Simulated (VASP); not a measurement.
**A series of single points on NaF**

System: NaF (2 atoms in the cell).
Method: Kohn-Sham DFT of a periodic cell, PBEsol, VASP PAW PBE potentials, recommended, no spin polarisation (VASP 6.6.1).

The 7 runs differ only in the geometry, by an even scaling of the cell at fixed fractional positions. The structure derives from an entry of the Crystallography Open Database.

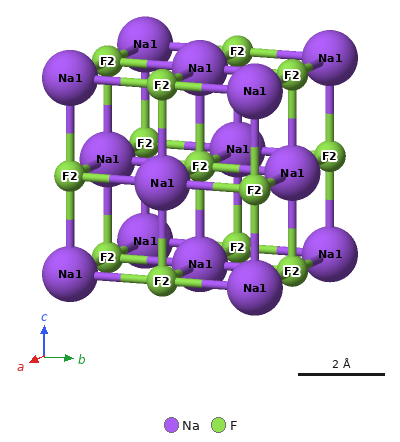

Figure 1. The structure of run 4 (ball-and-stick view of the cell 4 times as large as that of the calculation, set on its symmetry axes, seen slightly off an axis; atoms are numbered from 1 in the order of the input).

**INCAR of run 4**
```
  PREC = Accurate
  ENCUT = 520
  EDIFF = 1E-7
  ISMEAR = -1
  SIGMA = 0.05
  LREAL = False
  LASPH = True
  NELM = 100
  ALGO = Normal
  ISIF = 2
  LWAVE = False
  LCHARG = False
  GGA = PS
  NBANDS = 14
```

**KPOINTS of run 4**
```
Automatic mesh
0
Gamma
  10 10 10
```

**POSCAR of run 4**
```
NaF
1.0
    0.0000000000      2.3200000000      2.3200000000
    2.3200000000      0.0000000000      2.3200000000
    2.3200000000      2.3200000000      0.0000000000
Na F
1 1
Direct
    0.0000000000      0.0000000000      0.0000000000
    0.5000000000      0.5000000000      0.5000000000
```

Command:
```bash
cat potpaw_PBE.64/Na_pv/POTCAR potpaw_PBE.64/F/POTCAR > POTCAR
mpirun -np 1 vasp_std > vasp.out
```

Run 2 differs from it as follows:
```diff
-    0.0000000000      2.3200000000      2.3200000000
-    2.3200000000      0.0000000000      2.3200000000
-    2.3200000000      2.3200000000      0.0000000000
+    0.0000000000      2.2886448050      2.2886448050
+    2.2886448050      0.0000000000      2.2886448050
+    2.2886448050      2.2886448050      0.0000000000
```

**Results, with one run withheld**

| run | volume per atom (Å³) | free energy per atom, from the lowest run given (meV) | pressure (GPa) | gap on the mesh (eV) |
| --- | --- | --- | --- | --- |
| 1 | 11.738 | 7.13 | 3.07 | 6.47 |
| 2 | 11.988 | ? | ? | ? |
| 3 | 12.237 | 0.63 | 0.66 | 6.25 |
| 4 | 12.487 | 0.00 | −0.35 | 6.14 |
| 5 | 12.737 | 0.84 | −1.25 | 6.04 |
| 6 | 12.987 | 3.06 | −2.06 | 5.94 |
| 7 | 13.236 | 6.48 | −2.79 | 5.85 |

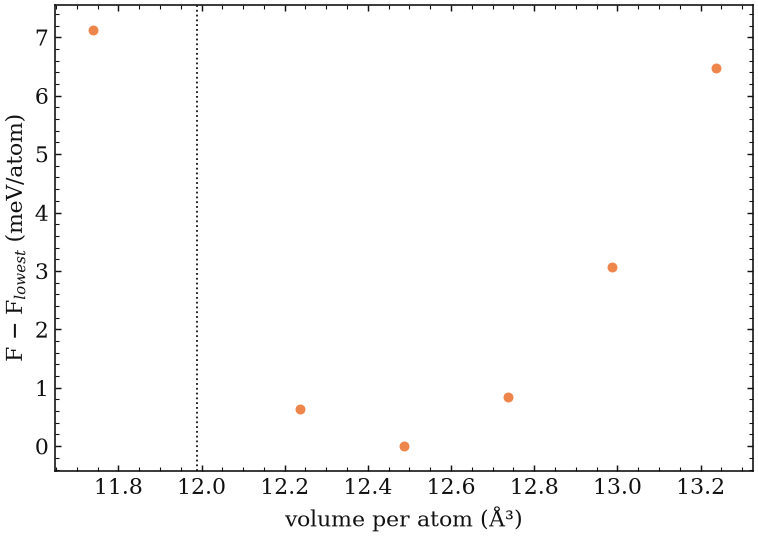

Figure 2. Free energy per atom of the runs given; the dotted line marks run 2.

Fit the runs given and predict run 2.

A cubic polynomial in V^(−2/3) (the Birch–Murnaghan form), fitted to the 6 runs given, misses them by at most 0.01 meV per atom. With x = V^(−2/3) − 0.18513 Å⁻², it reads F = 0.076995 − 215.57 x + 1.2259e+05 x² + 93828 x³ (meV per atom). At run 2 it gives 2.95 meV per atom, and the run itself gives 2.95. The slope of the fit gives a pressure −dF/dV of 2.06 GPa there, and the run prints 1.80 GPa. The two needn't agree exactly: the fit is approximate, and the printed stress carries an error of its own. The fit has its minimum at 12.465 Å³ per atom, where V d²F/dV² gives 48.6 GPa: the bulk modulus at this level, since symmetry fixes the shape and the positions. The gap on the mesh goes, without turning, from 6.47 eV in run 1 to 5.85 eV in run 7; run 2 has 6.36 eV. These are gaps of this functional on this mesh, which can miss the band edges; they aren't the measured gap.

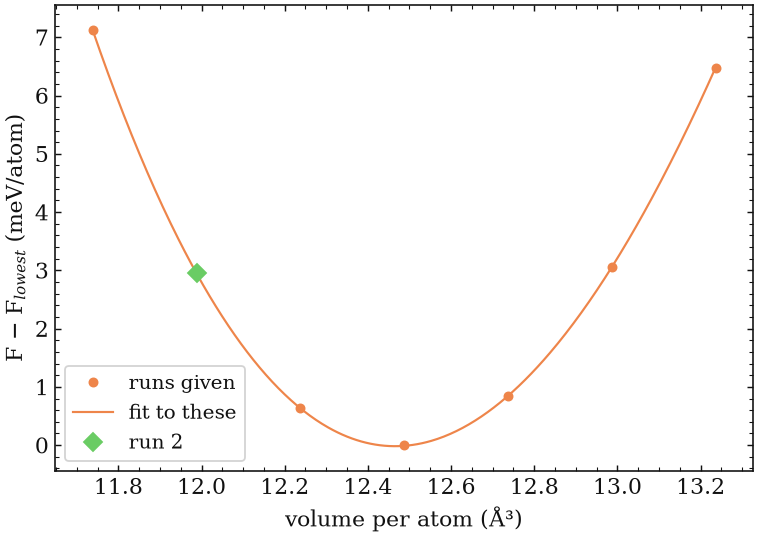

Figure 3. The fit and the withheld run.

**OSZICAR and lines of OUTCAR (run 2)**
```
N       E                     dE             d eps       ncg     rms          rms(c)
DAV:   1     0.107494022334E+03    0.10749E+03   -0.76729E+03  1342   0.120E+03
DAV:   2    -0.420239239500E+01   -0.11170E+03   -0.10363E+03  1502   0.347E+02
DAV:   3    -0.948974636196E+01   -0.52874E+01   -0.52785E+01  1592   0.682E+01
DAV:   4    -0.952819875231E+01   -0.38452E-01   -0.38451E-01  1508   0.636E+00
DAV:   5    -0.952858387229E+01   -0.38512E-03   -0.38512E-03  1598   0.631E-01    0.491E+00
DAV:   6    -0.877779270769E+01    0.75079E+00   -0.25465E+00  1576   0.148E+01    0.177E+00
DAV:   7    -0.876391364530E+01    0.13879E-01   -0.29091E-02  1358   0.209E+00    0.102E+00
DAV:   8    -0.876256412424E+01    0.13495E-02   -0.24147E-02  1418   0.325E+00    0.148E-01
DAV:   9    -0.876302372030E+01   -0.45960E-03   -0.41320E-03  1652   0.620E-01    0.117E-01
DAV:  10    -0.876288872689E+01    0.13499E-03   -0.85096E-04  1484   0.354E-01    0.825E-03
DAV:  11    -0.876289327593E+01   -0.45490E-05   -0.33023E-05  1508   0.118E-01    0.671E-03
DAV:  12    -0.876289340974E+01   -0.13381E-06   -0.43479E-06  1562   0.256E-02    0.273E-03
DAV:  13    -0.876289339757E+01    0.12176E-07   -0.57223E-07  1514   0.693E-03
   1 F= -.87628934E+01 E0= -.87628934E+01  d E =-.142283E-10
[... from OUTCAR:]
  free energy    TOTEN  =        -8.76289340 eV
  energy without entropy =       -8.76289340  energy(sigma->0) =       -8.76289340
 E-fermi :  -0.8821     XC(G=0):  -9.5201     alpha+bet : -9.9676
  free  energy   TOTEN  =        -8.7628933976 eV
  energy  without entropy=       -8.7628933976  energy(sigma->0) =       -8.76289340
```

Wall times with 2 atoms in the input: PBEsol single point, 14 s; PBEsol equation of state (6 runs), 10 to 22 s each. They ran on one MPI rank of Intel Xeon Platinum 8259CL (Skylake/Cascade Lake). The times give a sense of scale, and aren't a controlled comparison. The hosts were shared, so the times are rough.
